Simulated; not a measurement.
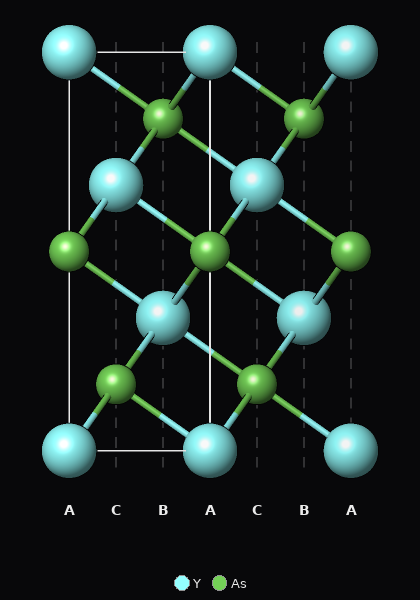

The picture looks along a close-packed row of the hexagonal mesh; [111] points upwards. The dashed lines mark the three columns A (0, 0), B (1/3, 2/3) and C (2/3, 1/3). The box is the hexagonal cell of the face-centred cubic lattice. The sequence starts with the first layer at or above the cell's origin.

System YAs; source of the atomic positions: the end point of a relaxation with the program, DFT PBE, scalar-relativistic, plane waves, PAW.

> List the layers of one repeat.

Y(A) – As(C) – Y(B) – As(A) – Y(C) – As(B) (six layers in 10.09 Å).

> How are the As layers alone stacked?

As layers alone: CAB, the cubic close-packed type.

> Which positions between or in the As layers do the other atoms fill?

Y: three octahedral sites, counted in one hexagonal cell.

Heights of the layers:

| layer | atoms (column) | height (Å) | to next (Å) |
| --- | --- | --- | --- |
| 1 | Y(A) | 0.00 | 1.68 |
| 2 | As(C) | 1.68 | 1.68 |
| 3 | Y(B) | 3.36 | 1.68 |
| 4 | As(A) | 5.04 | 1.68 |
| 5 | Y(C) | 6.73 | 1.68 |
| 6 | As(B) | 8.41 | 1.68 |

Timing: the PBE cell relaxation behind this (6 atoms in its input) took 2 min (wall time) on one thread of Arm Neoverse V2, with a peak memory of 0.96 GiB. The host was shared, so the time is rough. The program was a development build.
